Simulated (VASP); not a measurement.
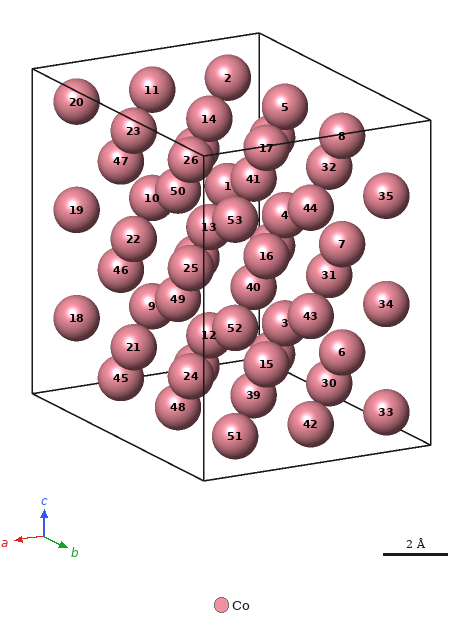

The input geometry (spheres-only view of the cell of the calculation, seen at an oblique angle; atoms are numbered from 1 in the order of the input). An atom can appear more than once, as a periodic image.

## Co: single-point calculation (part 1 of 2)

Co (defect cell, 53 atoms in the cell), computed with Kohn-Sham DFT of a periodic cell, LDA, VASP PAW LDA potentials, recommended (VASP 6.6.1).

The structure derives from a Materials Project entry. The run did not end well. It belongs to a series of runs on one base structure; here: grid = ENCUT=650 dk=0.27 cell=3x3x3 ISMEAR=1 SIGMA=0.1 LREAL=Auto EDIFF=1e-07.

INCAR:
```
SYSTEM = Co
PREC = Accurate
ENCUT = 650
EDIFF = 1E-7
ISMEAR = 1
SIGMA = 0.1
LREAL = Auto
LASPH = .TRUE.
NELM = 120
ALGO = Fast
ISIF = 2
LWAVE = .FALSE.
LCHARG = .FALSE.
ISPIN = 2
MAGMOM = 2 2 2 2 2 2 2 2 2 2 2 2 2 2 2 2 2 2 2 2 2 2 2 2 2 2 2 2 2 2 2 2 2 2 2 2 2 2 2 2 2 2 2 2 2 2 2 2 2 2 2 2 2
LORBIT = 11
LMAXMIX = 4
GGA = CA
NBANDS = 292
NCORE = 1
KPAR = 2
```

KPOINTS:
```
regular mesh
0
G
  4 4 2
  0 0 0
```

POSCAR:
```
Co
1.0
    7.4159997096      0.0000000000      0.0000000000
   -3.7079998548      6.4224441429      0.0000000000
    0.0000000000      0.0000000000     12.0634322400
Co
53
Direct
    0.2222222222      0.1111111111      0.5833333333
    0.2222222222      0.1111111111      0.9166666667
    0.2222222222      0.4444444444      0.2500000000
    0.2222222222      0.4444444444      0.5833333333
    0.2222222222      0.4444444444      0.9166666667
    0.2222222222      0.7777777778      0.2500000000
    0.2222222222      0.7777777778      0.5833333333
    0.2222222222      0.7777777778      0.9166666667
    0.5555555556      0.1111111111      0.2500000000
    0.5555555556      0.1111111111      0.5833333333
    0.5555555556      0.1111111111      0.9166666667
    0.5555555556      0.4444444444      0.2500000000
    0.5555555556      0.4444444444      0.5833333333
    0.5555555556      0.4444444444      0.9166666667
    0.5555555556      0.7777777778      0.2500000000
    0.5555555556      0.7777777778      0.5833333333
    0.5555555556      0.7777777778      0.9166666667
    0.8888888889      0.1111111111      0.2500000000
    0.8888888889      0.1111111111      0.5833333333
    0.8888888889      0.1111111111      0.9166666667
    0.8888888889      0.4444444444      0.2500000000
    0.8888888889      0.4444444444      0.5833333333
    0.8888888889      0.4444444444      0.9166666667
    0.8888888889      0.7777777778      0.2500000000
    0.8888888889      0.7777777778      0.5833333333
    0.8888888889      0.7777777778      0.9166666667
    0.1111111111      0.2222222222      0.0833333333
    0.1111111111      0.2222222222      0.4166666667
    0.1111111111      0.2222222222      0.7500000000
    0.1111111111      0.5555555556      0.0833333333
    0.1111111111      0.5555555556      0.4166666667
    0.1111111111      0.5555555556      0.7500000000
    0.1111111111      0.8888888889      0.0833333333
    0.1111111111      0.8888888889      0.4166666667
    0.1111111111      0.8888888889      0.7500000000
    0.4444444444      0.2222222222      0.0833333333
    0.4444444444      0.2222222222      0.4166666667
    0.4444444444      0.2222222222      0.7500000000
    0.4444444444      0.5555555556      0.0833333333
    0.4444444444      0.5555555556      0.4166666667
    0.4444444444      0.5555555556      0.7500000000
    0.4444444444      0.8888888889      0.0833333333
    0.4444444444      0.8888888889      0.4166666667
    0.4444444444      0.8888888889      0.7500000000
    0.7777777778      0.2222222222      0.0833333333
    0.7777777778      0.2222222222      0.4166666667
    0.7777777778      0.2222222222      0.7500000000
    0.7777777778      0.5555555556      0.0833333333
    0.7777777778      0.5555555556      0.4166666667
    0.7777777778      0.5555555556      0.7500000000
    0.7777777778      0.8888888889      0.0833333333
    0.7777777778      0.8888888889      0.4166666667
    0.7777777778      0.8888888889      0.7500000000
```

Run on 4 threads of Intel Xeon (Sapphire Rapids), 64 GiB of memory available, shared host.

Launched with:
```bash
cat potpaw_LDA.64/Co/POTCAR > POTCAR
mpirun -np 4 vasp_std > vasp.out
```

OSZICAR:
```
N       E                     dE             d eps       ncg     rms          rms(c)
DAV:   1     0.478557238963E+04    0.47856E+04   -0.22845E+05  9344   0.267E+03
DAV:   2     0.163755447775E+03   -0.46218E+04   -0.45146E+04  9344   0.535E+02
DAV:   3    -0.439090612432E+03   -0.60285E+03   -0.50141E+03  9344   0.234E+02
DAV:   4    -0.485265045101E+03   -0.46174E+02   -0.42530E+02 14432   0.556E+01
DAV:   5    -0.488000367890E+03   -0.27353E+01   -0.26016E+01 14068   0.139E+01    0.796E+01
RMM:   6    -0.431873622982E+03    0.56127E+02   -0.71419E+02  9355   0.103E+02    0.545E+01
RMM:   7    -0.601547248560E+03   -0.16967E+03   -0.22217E+02  9689   0.422E+01    0.168E+02
RMM:   8    -0.432096454230E+03    0.16945E+03   -0.10133E+02  9344   0.395E+01    0.456E+01
RMM:   9    -0.448183770394E+03   -0.16087E+02   -0.83962E+01  9431   0.321E+01    0.690E+01
RMM:  10    -0.435997581951E+03    0.12186E+02   -0.31541E+01  9383   0.216E+01    0.438E+01
RMM:  11    -0.426282344186E+03    0.97152E+01   -0.15118E+01  9405   0.145E+01    0.242E+01
RMM:  12    -0.429101297188E+03   -0.28190E+01   -0.12461E+01  9646   0.109E+01    0.300E+01
RMM:  13    -0.426179653869E+03    0.29216E+01   -0.74398E+00  9550   0.100E+01    0.113E+01
RMM:  14    -0.427008011381E+03   -0.82836E+00   -0.36657E+00  9831   0.542E+00    0.151E+01
RMM:  15    -0.426249318270E+03    0.75869E+00   -0.22771E+00  9706   0.516E+00    0.687E+00
RMM:  16    -0.426368525444E+03   -0.11921E+00   -0.11285E+00 10162   0.275E+00    0.745E+00
RMM:  17    -0.426199069858E+03    0.16946E+00   -0.58824E-01  9980   0.238E+00    0.306E+00
RMM:  18    -0.426277662551E+03   -0.78593E-01   -0.37739E-01 11374   0.126E+00    0.414E+00
RMM:  19    -0.426226867651E+03    0.50795E-01   -0.15684E-01 10208   0.118E+00    0.211E+00
RMM:  20    -0.426245826867E+03   -0.18959E-01   -0.10820E-01 10573   0.843E-01    0.235E+00
RMM:  21    -0.426227122370E+03    0.18704E-01   -0.63506E-02 10134   0.797E-01    0.102E+00
RMM:  22    -0.426229127810E+03   -0.20054E-02   -0.33440E-02 12129   0.367E-01    0.688E-01
RMM:  23    -0.426230182066E+03   -0.10543E-02   -0.10975E-02 10812   0.263E-01    0.676E-01
RMM:  24    -0.426230660094E+03   -0.47803E-03   -0.62257E-03 10273   0.233E-01    0.374E-01
RMM:  25    -0.426232120008E+03   -0.14599E-02   -0.51984E-03 10582   0.200E-01    0.543E-01
RMM:  26    -0.426230967183E+03    0.11528E-02   -0.32679E-03 10239   0.186E-01    0.182E-01
RMM:  27    -0.426231132295E+03   -0.16511E-03   -0.16834E-03 13680   0.645E-02    0.116E-01
RMM:  28    -0.426231185896E+03   -0.53601E-04   -0.37740E-04 10451   0.514E-02    0.139E-01
RMM:  29    -0.426231115070E+03    0.70825E-04   -0.18778E-04 10192   0.450E-02    0.374E-02
RMM:  30    -0.426231128600E+03   -0.13530E-04   -0.12502E-04 13966   0.167E-02    0.349E-02
RMM:  31    -0.426231128872E+03   -0.27128E-06   -0.24600E-05 10692   0.133E-02    0.325E-02
RMM:  32    -0.426231127017E+03    0.18545E-05   -0.99719E-06 11216   0.930E-03    0.140E-02
RMM:  33    -0.426231126631E+03    0.38586E-06   -0.49556E-06 13817   0.432E-03    0.474E-03
RMM:  34    -0.426231126516E+03    0.11557E-06    0.10546E-06 10306   0.160E-03    0.265E-03
RMM:  35    -0.426231126294E+03    0.22155E-06    0.20534E-06  5950   0.115E-03    0.111E-03
RMM:  36    -0.426231126112E+03    0.18215E-06    0.17850E-06  5380   0.871E-04    0.730E-04
RMM:  37    -0.426231125946E+03    0.16596E-06    0.16275E-06  5290   0.683E-04    0.408E-04
```

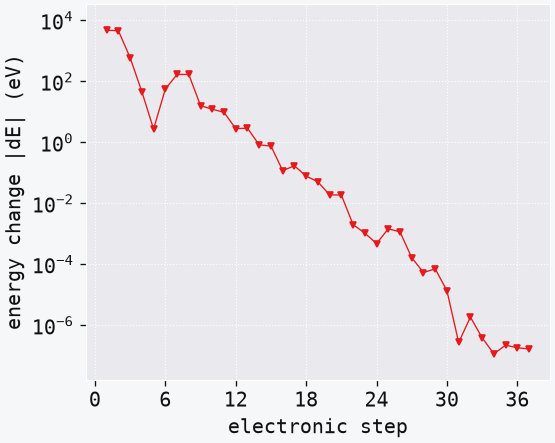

Convergence of the self-consistent field: energy change |dE| against the electronic step. It takes 37 electronic steps. The density is held fixed in the first few steps, and dE rises again when its update begins.

Parts of OUTCAR:
```
SYSTEM = Co
   PREC = Accurate
   ENCUT = 650
   EDIFF = 1E-7
   ISMEAR = 1
   LREAL = Auto
   LASPH = .TRUE.
   NELM = 120
   ISIF = 2
   ISPIN = 2
   LORBIT = 11
   GGA = CA

 ion  position               nearest neighbor table
   1  0.222  0.111  0.583-  34 2.47  37 2.47  28 2.47  35 2.47  38 2.47  29 2.47   4 2.47   7 2.47
                            25 2.47  19 2.47  13 2.47  10 2.47
   2  0.222  0.111  0.917-  33 2.47  36 2.47  27 2.47  35 2.47  38 2.47  29 2.47   5 2.47   8 2.47
                            26 2.47  20 2.47  14 2.47  11 2.47
   3  0.222  0.444  0.250-  27 2.47  28 2.47  39 2.47  40 2.47  30 2.47  31 2.47  18 2.47  21 2.47
                             6 2.47  15 2.47  12 2.47
   4  0.222  0.444  0.583-  28 2.47  40 2.47  31 2.47  29 2.47  41 2.47  32 2.47   1 2.47  19 2.47
                            22 2.47   7 2.47  16 2.47  13 2.47
   5  0.222  0.444  0.917-  27 2.47  39 2.47  30 2.47  29 2.47  41 2.47  32 2.47   2 2.47  20 2.47
                            23 2.47   8 2.47  17 2.47  14 2.47
   6  0.222  0.778  0.250-  30 2.47  31 2.47  42 2.47  43 2.47  33 2.47  34 2.47  24 2.47  21 2.47
                             9 2.47   3 2.47  15 2.47
   7  0.222  0.778  0.583-  31 2.47  43 2.47  34 2.47  32 2.47  44 2.47  35 2.47   1 2.47  25 2.47
                            22 2.47  10 2.47   4 2.47  16 2.47
   8  0.222  0.778  0.917-  30 2.47  42 2.47  33 2.47  32 2.47  44 2.47  35 2.47   2 2.47  26 2.47
                            23 2.47  11 2.47   5 2.47  17 2.47
   9  0.556  0.111  0.250-  42 2.47  43 2.47  45 2.47  46 2.47  36 2.47  37 2.47  12 2.47  21 2.47
                            15 2.47  18 2.47   6 2.47
  10  0.556  0.111  0.583-  43 2.47  46 2.47  37 2.47  44 2.47  47 2.47  38 2.47  13 2.47  22 2.47
                            16 2.47  19 2.47   7 2.47   1 2.47
  11  0.556  0.111  0.917-  42 2.47  45 2.47  36 2.47  44 2.47  47 2.47  38 2.47  14 2.47  23 2.47
                            17 2.47  20 2.47   8 2.47   2 2.47
  12  0.556  0.444  0.250-  36 2.47  37 2.47  48 2.47  49 2.47  39 2.47  40 2.47   9 2.47  21 2.47
                            24 2.47  15 2.47   3 2.47
  13  0.556  0.444  0.583-  37 2.47  49 2.47  40 2.47  38 2.47  50 2.47  41 2.47  10 2.47  22 2.47
                             1 2.47  25 2.47  16 2.47   4 2.47
  14  0.556  0.444  0.917-  36 2.47  48 2.47  39 2.47  38 2.47  50 2.47  41 2.47  11 2.47  23 2.47
                             2 2.47  26 2.47  17 2.47   5 2.47
  15  0.556  0.778  0.250-  39 2.47  40 2.47  51 2.47  52 2.47  42 2.47  43 2.47  18 2.47   9 2.47
                            24 2.47   3 2.47  12 2.47   6 2.47
  16  0.556  0.778  0.583-  40 2.47  52 2.47  43 2.47  41 2.47  53 2.47  44 2.47  19 2.47  10 2.47
                            25 2.47   4 2.47  13 2.47   7 2.47
  17  0.556  0.778  0.917-  39 2.47  51 2.47  42 2.47  41 2.47  53 2.47  44 2.47  20 2.47  11 2.47
                            26 2.47   5 2.47  14 2.47   8 2.47
  18  0.889  0.111  0.250-  51 2.47  52 2.47  45 2.47  46 2.47  27 2.47  28 2.47  21 2.47  15 2.47
                             3 2.47  24 2.47   9 2.47
  19  0.889  0.111  0.583-  52 2.47  46 2.47  28 2.47  53 2.47  29 2.47  47 2.47  22 2.47  16 2.47
                             4 2.47  25 2.47  10 2.47   1 2.47
  20  0.889  0.111  0.917-  51 2.47  45 2.47  27 2.47  53 2.47  29 2.47  47 2.47  23 2.47  17 2.47
                             5 2.47  26 2.47  11 2.47   2 2.47
  21  0.889  0.444  0.250-  45 2.47  46 2.47  30 2.47  31 2.47  48 2.47  49 2.47   9 2.47  18 2.47
                            12 2.47   3 2.47   6 2.47  24 2.47
  22  0.889  0.444  0.583-  46 2.47  31 2.47  49 2.47  47 2.47  32 2.47  50 2.47  10 2.47  19 2.47
                            13 2.47   4 2.47   7 2.47  25 2.47
  23  0.889  0.444  0.917-  45 2.47  30 2.47  48 2.47  47 2.47  32 2.47  50 2.47  11 2.47  20 2.47
                            14 2.47   5 2.47   8 2.47  26 2.47
  24  0.889  0.778  0.250-  48 2.47  49 2.47  33 2.47  34 2.47  51 2.47  52 2.47  18 2.47  15 2.47
                             6 2.47  12 2.47  21 2.47
  25  0.889  0.778  0.583-  49 2.47  34 2.47  52 2.47  50 2.47  35 2.47  53 2.47   1 2.47  19 2.47
                            16 2.47   7 2.47  13 2.47  22 2.47
  26  0.889  0.778  0.917-  48 2.47  33 2.47  51 2.47  50 2.47  35 2.47  53 2.47   2 2.47  20 2.47
                            17 2.47   8 2.47  14 2.47  23 2.47
  27  0.111  0.222  0.083-   5 2.47   2 2.47  20 2.47   3 2.47  18 2.47  33 2.47  51 2.47  36 2.47
                            45 2.47  39 2.47  30 2.47
  28  0.111  0.222  0.417-   4 2.47   1 2.47  19 2.47   3 2.47  18 2.47  34 2.47  52 2.47  37 2.47
                            46 2.47  40 2.47  31 2.47
  29  0.111  0.222  0.750-   4 2.47   5 2.47   1 2.47   2 2.47  19 2.47  20 2.47  35 2.47  53 2.47
                            38 2.47  47 2.47  41 2.47  32 2.47
  30  0.111  0.556  0.083-   8 2.47  23 2.47   5 2.47   6 2.47  21 2.47   3 2.47  33 2.47  42 2.47
                            39 2.47  48 2.47  45 2.47  27 2.47
  31  0.111  0.556  0.417-   7 2.47  22 2.47   4 2.47   6 2.47  21 2.47   3 2.47  34 2.47  43 2.47
                            40 2.47  49 2.47  46 2.47  28 2.47
  32  0.111  0.556  0.750-   7 2.47   8 2.47  22 2.47  23 2.47   4 2.47   5 2.47  35 2.47  44 2.47
                            41 2.47  50 2.47  47 2.47  29 2.47
  33  0.111  0.889  0.083-   2 2.47   8 2.47  26 2.47  24 2.47   6 2.47  30 2.47  36 2.47  48 2.47
                            27 2.47  42 2.47  51 2.47
  34  0.111  0.889  0.417-   1 2.47   7 2.47  25 2.47  24 2.47   6 2.47  31 2.47  37 2.47  49 2.47
                            28 2.47  43 2.47  52 2.47
  35  0.111  0.889  0.750-   1 2.47   2 2.47   7 2.47   8 2.47  25 2.47  26 2.47  32 2.47  38 2.47
                            50 2.47  29 2.47  44 2.47  53 2.47
  36  0.444  0.222  0.083-  14 2.47   2 2.47  11 2.47  12 2.47   9 2.47  33 2.47  42 2.47  27 2.47
                            39 2.47  48 2.47  45 2.47
  37  0.444  0.222  0.417-  13 2.47   1 2.47  10 2.47  12 2.47   9 2.47  34 2.47  43 2.47  28 2.47
                            40 2.47  49 2.47  46 2.47
  38  0.444  0.222  0.750-  13 2.47  14 2.47   1 2.47   2 2.47  10 2.47  11 2.47  35 2.47  44 2.47
                            29 2.47  41 2.47  50 2.47  47 2.47
  39  0.444  0.556  0.083-  17 2.47   5 2.47  14 2.47  15 2.47   3 2.47  12 2.47  42 2.47  30 2.47
                            51 2.47  27 2.47  36 2.47  48 2.47
  40  0.444  0.556  0.417-  16 2.47   4 2.47  13 2.47  15 2.47   3 2.47  12 2.47  43 2.47  31 2.47
                            52 2.47  28 2.47  37 2.47  49 2.47
  41  0.444  0.556  0.750-  16 2.47  17 2.47   4 2.47   5 2.47  13 2.47  14 2.47  44 2.47  32 2.47
                            53 2.47  29 2.47  38 2.47  50 2.47
  42  0.444  0.889  0.083-  11 2.47   8 2.47  17 2.47   9 2.47   6 2.47  15 2.47  30 2.47  39 2.47
                            36 2.47  33 2.47  45 2.47  51 2.47
  43  0.444  0.889  0.417-  10 2.47   7 2.47  16 2.47   9 2.47   6 2.47  15 2.47  31 2.47  40 2.47
                            37 2.47  34 2.47  46 2.47  52 2.47
  44  0.444  0.889  0.750-  10 2.47  11 2.47   7 2.47   8 2.47  16 2.47  17 2.47  32 2.47  41 2.47
                            38 2.47  35 2.47  47 2.47  53 2.47
  45  0.778  0.222  0.083-  23 2.47  11 2.47  20 2.47  21 2.47   9 2.47  18 2.47  51 2.47  27 2.47
                            42 2.47  30 2.47  48 2.47  36 2.47
  46  0.778  0.222  0.417-  22 2.47  10 2.47  19 2.47  21 2.47   9 2.47  18 2.47  52 2.47  28 2.47
                            43 2.47  31 2.47  49 2.47  37 2.47
  47  0.778  0.222  0.750-  22 2.47  23 2.47  10 2.47  11 2.47  19 2.47  20 2.47  53 2.47  29 2.47
                            44 2.47  32 2.47  50 2.47  38 2.47
  48  0.778  0.556  0.083-  26 2.47  14 2.47  23 2.47  24 2.47  12 2.47  21 2.47  51 2.47  33 2.47
                            30 2.47  45 2.47  36 2.47  39 2.47
  49  0.778  0.556  0.417-  25 2.47  13 2.47  22 2.47  24 2.47  12 2.47  21 2.47  52 2.47  34 2.47
                            31 2.47  46 2.47  37 2.47  40 2.47
  50  0.778  0.556  0.750-  25 2.47  26 2.47  13 2.47  14 2.47  22 2.47  23 2.47  53 2.47  35 2.47
                            32 2.47  47 2.47  38 2.47  41 2.47
  51  0.778  0.889  0.083-  20 2.47  17 2.47  26 2.47  18 2.47  15 2.47  24 2.47  48 2.47  45 2.47
                            27 2.47  33 2.47  39 2.47  42 2.47
  52  0.778  0.889  0.417-  19 2.47  16 2.47  25 2.47  18 2.47  15 2.47  24 2.47  49 2.47  46 2.47
                            28 2.47  34 2.47  40 2.47  43 2.47
  53  0.778  0.889  0.750-  19 2.47  20 2.47  16 2.47  17 2.47  25 2.47  26 2.47  50 2.47  47 2.47
                            29 2.47  35 2.47  41 2.47  44 2.47

  LATTYP: Found a hexagonal cell.
 ALAT       =     7.4159997096
 C/A-ratio  =     1.6266764715

  Lattice vectors:

 A1 = (   7.4159997096,   0.0000000000,   0.0000000000)
 A2 = (  -3.7079998548,   6.4224441429,   0.0000000000)
 A3 = (   0.0000000000,   0.0000000000,  12.0634322400)

Analysis of symmetry for initial positions (statically):
=====================================================================
 Subroutine PRICEL returns:
 Original cell was already a primitive cell.

 Routine SETGRP: Setting up the symmetry group for a
 hexagonal supercell.

 Subroutine GETGRP returns: Found 12 space group operations
 (whereof  2 operations were pure point group operations)
 out of a pool of 24 trial point group operations.

The static configuration has the point symmetry C_1h.
 The point group associated with its full space group is D_3h.
```

The LDA single point behind this (53 atoms in its input) was stopped at its time limit on 4 MPI ranks of Intel Xeon Platinum 8488C (Sapphire Rapids).
